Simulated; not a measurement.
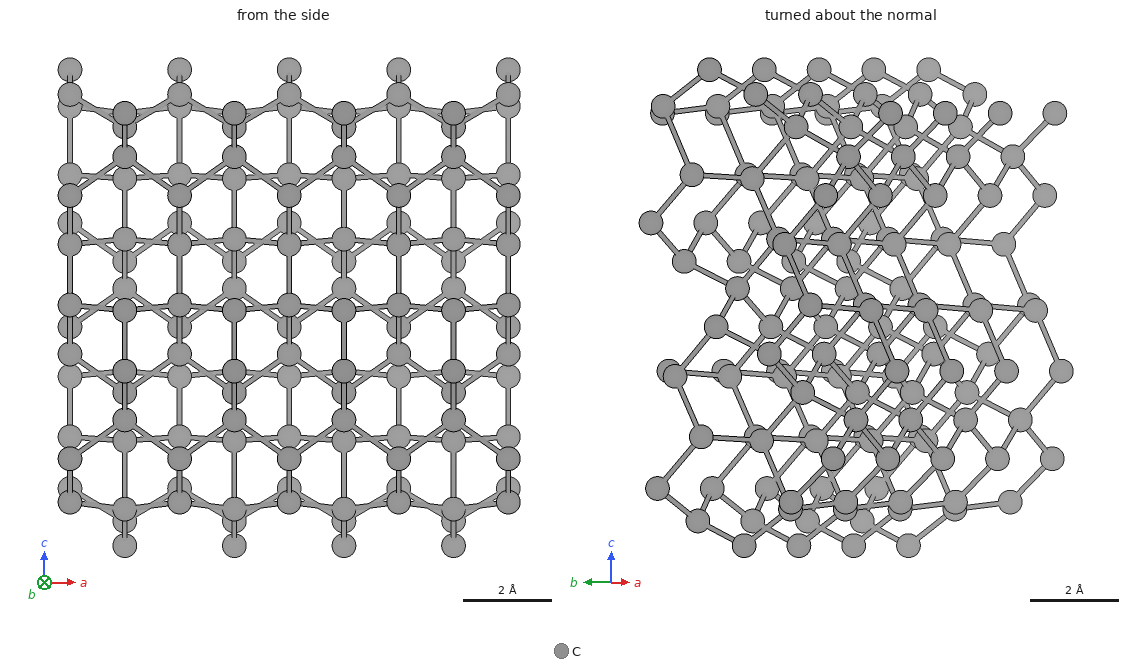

A ball-and-stick picture of a periodic slab, seen from the side and turned about the normal. The surface normal points up in side views; the vacuum is left out. 4×1 cells are drawn in the plane, with atoms at the edges repeated.

The cell holds 30 C. The slab was cut from bulk C (P6_3/mmc).

**How thick is it?**

About 11 Å from the lowest to the highest atom.

**Which (hkl) is this?**

(1 0 2).

Computational set-up: DFT PBEsol, scalar-relativistic, plane waves, PAW, wavefunction cutoff 420 eV, an 11×5×1 grid in reciprocal space, Gaussian smearing of 0.05 eV, no spin polarisation.

**How large is the work function at the top and at the bottom?**

5.46 eV on both faces.

Provenance: an entry, possibly a prediction, of the Crystallography Open Database, from which, or from its relaxed cell, a slab was cut. The atoms were relaxed in a fixed cell with DFT PBEsol, scalar-relativistic, plane waves, PAW.

The PBEsol relaxation behind this (30 atoms in its input) took 4.5 min (wall time) on 4 threads of AMD EPYC 7R43 (Zen 3), with a peak memory of 1.3 GiB. The host was shared, so the time is rough. The program was a development build.
